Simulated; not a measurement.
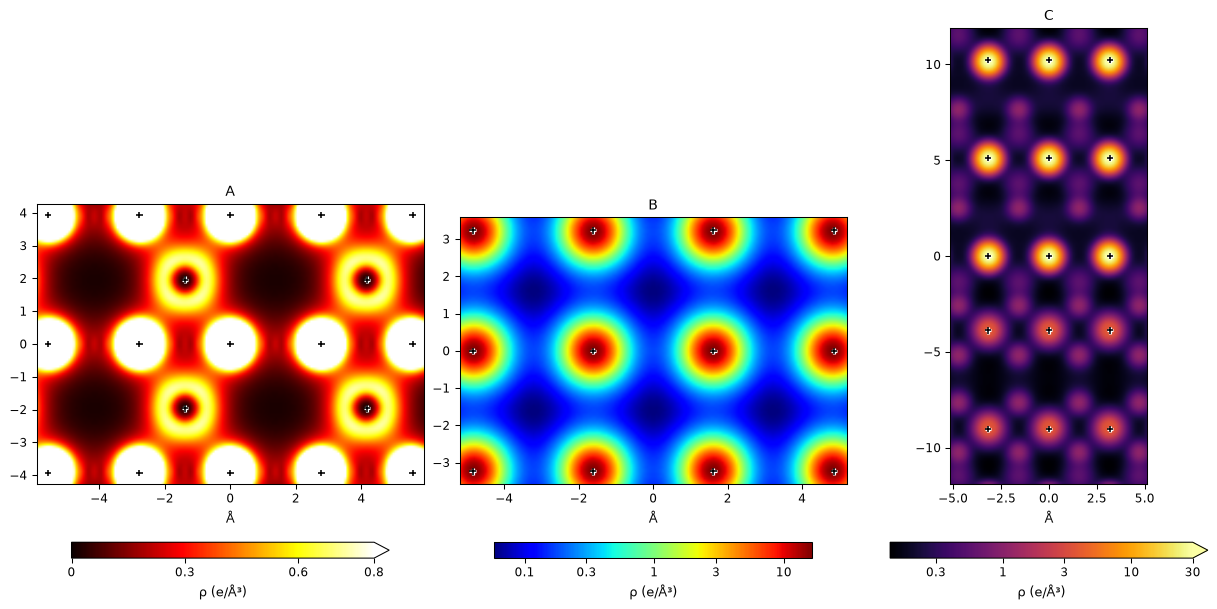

The valence charge density (pseudo) of 3 systems, each on a plane through atoms (crosses mark nuclei in the plane).

Theory: DFT PBEsol, scalar-relativistic, plane waves, PAW.

System 1: Zn3P2, the (110) plane of the conventional cell. Space group Pn-3m; changed on purpose from its base cell (volume × 0.97); computed pressure about 3 GPa in this cell.

```cif
data_structure
_symmetry_space_group_name_H-M 'P 1'
_symmetry_Int_Tables_number 1
_cell_length_a 5.5604
_cell_length_b 5.5604
_cell_length_c 5.5604
_cell_angle_alpha 90.000
_cell_angle_beta 90.000
_cell_angle_gamma 90.000
_cell_volume 171.92
loop_
_atom_site_label
_atom_site_type_symbol
_atom_site_fract_x
_atom_site_fract_y
_atom_site_fract_z
_atom_site_occupancy
Zn1 Zn 0.00000 0.50000 0.50000 1
Zn2 Zn 0.00000 0.50000 0.00000 1
Zn3 Zn 0.50000 0.00000 0.50000 1
Zn4 Zn 0.00000 0.00000 0.50000 1
Zn5 Zn 0.50000 0.00000 0.00000 1
Zn6 Zn 0.50000 0.50000 0.00000 1
P1 P 0.25000 0.25000 0.25000 1
P2 P 0.25000 0.75000 0.75000 1
P3 P 0.75000 0.75000 0.25000 1
P4 P 0.75000 0.25000 0.75000 1
```

System 2: Hf3N2, the (010) plane of the conventional cell. Space group R-3m; a structure from a database of computed crystals, not necessarily the ambient phase.

System 3: Sn, the (001) plane of the conventional cell. Space group I4/mmm.

```
Sn
1.0
     3.23465    0.00000    0.00000
     0.00000    3.23465    0.00000
     0.00000    0.00000    5.06776
Sn
2
Direct
  0.00000 0.00000 0.00000
  0.50000 0.50000 0.50000
```

Match each panel to its system.

Panel A is system 1, Zn3P2: the plane holds Zn and P. Zn–P (2.41 Å): ρ is about 0.43 e/Å³ halfway. Panel B is system 3, Sn: the plane holds Sn. Sn–Sn (3.23 Å): the density is about 0.17 e/Å³ at the midpoint. Panel C is system 2, Hf3N2: the plane holds Hf and N. Hf–Hf (3.19 Å): ρ is about 0.19 e/Å³ halfway.

Wall-clock times: PBEsol single point (10 atoms), 3.1 s on 2 threads; PBEsol cell relaxation (2 runs), 20 s to 8.6 min each on 1 to 2 threads. They ran on various AMD EPYC and Intel Xeon processors. Launch command of the longest: `dft run input.yaml --threads 2 --pin off --max-ram 5120MiB --backend cpu --events-out ev --progress --plain --runs-dir out`. Each time covers all that its run computed. The hosts were shared, and the program was a development build.
